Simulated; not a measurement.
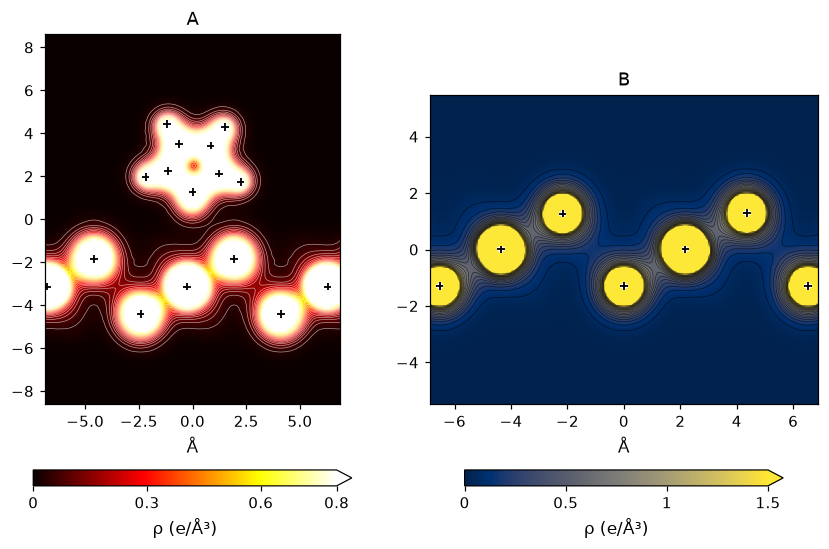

The valence charge density (pseudo) of 2 systems, each on a plane through atoms (crosses mark nuclei in the plane).

The calculation used an electronic-structure code, DFT PBE+D3(BJ), scalar-relativistic, plane waves, PAW.

System 1: H₆Pt₄C₅Se₈ (slab), the (110) plane of the calculation cell, a cut from vacuum to vacuum. 

```
CELL_PARAMETERS angstrom
7.54340 0.00000 0.00000
-3.77170 6.53278 0.00000
0.00000 0.00000 24.25851
ATOMIC_POSITIONS crystal
Se 0.33333 0.16667 0.32978
Se 0.33333 0.66667 0.32978
Se 0.83333 0.16667 0.32978
Se 0.83333 0.66667 0.32978
Pt 0.00006 0.99992 0.38299
Pt 0.99996 0.50000 0.38280
Pt 0.49998 0.00004 0.38278
Pt 0.50001 0.49999 0.38284
Se 0.16685 0.33386 0.43585
Se 0.16723 0.83283 0.43577
Se 0.66671 0.33330 0.43601
Se 0.66605 0.83317 0.43582
C 0.01069 0.97327 0.56426
C 0.92005 0.05594 0.60468
C 0.96555 0.02344 0.65638
C 0.08564 0.91993 0.65337
C 0.11382 0.88923 0.59983
H 0.11908 0.09316 0.53588
H 0.89279 0.85484 0.53736
H 0.83285 0.12940 0.59315
H 0.92108 0.06677 0.69451
H 0.14263 0.87566 0.68895
H 0.19644 0.81613 0.58407
```

System 2: PtSe₂ (slab), the (110) plane of the calculation cell, a cut from vacuum to vacuum. 

```cif
data_structure
_symmetry_space_group_name_H-M 'P 1'
_symmetry_Int_Tables_number 1
_cell_length_a 7.5434
_cell_length_b 7.5434
_cell_length_c 22.5141
_cell_angle_alpha 90.000
_cell_angle_beta 90.000
_cell_angle_gamma 120.000
_cell_volume 1109.48
loop_
_atom_site_label
_atom_site_type_symbol
_atom_site_fract_x
_atom_site_fract_y
_atom_site_fract_z
_atom_site_occupancy
Se1 Se 0.33333 0.16667 0.35533 1
Se2 Se 0.33333 0.66667 0.35533 1
Se3 Se 0.83333 0.16667 0.35533 1
Se4 Se 0.83333 0.66667 0.35533 1
Pt1 Pt 0.00007 0.00004 0.41273 1
Pt2 Pt 0.00022 0.50036 0.41246 1
Pt3 Pt 0.49972 0.00003 0.41226 1
Pt4 Pt 0.49996 0.49999 0.41277 1
Se5 Se 0.16639 0.33373 0.46991 1
Se6 Se 0.16751 0.83328 0.46903 1
Se7 Se 0.66669 0.33273 0.46983 1
Se8 Se 0.66589 0.83390 0.46973 1
```

Which map belongs to which system?

Panel A is system 1, H₆Pt₄C₅Se₈: the plane holds Se, Pt, C and H. C–H (1.09 Å): the density is about 2 e/Å³ at the midpoint. Panel B is system 2, PtSe₂: the plane holds Se and Pt. Pt–Se (2.53 Å): ρ is about 0.56 e/Å³ halfway.

Wall times: PBE+D3(BJ) single point (12 atoms), 21 s; PBE+D3(BJ) relaxation (23 atoms), 6.6 min. They ran on 4 threads of Intel Xeon Platinum 8259CL (Skylake/Cascade Lake). Launch command: `dft run input.yaml --threads 4 --pin off --max-ram 10240MiB --backend cpu --events-out ev --progress --plain --runs-dir out`. This isn't a like-for-like benchmark. The hosts were shared with other jobs. The program was a development build.
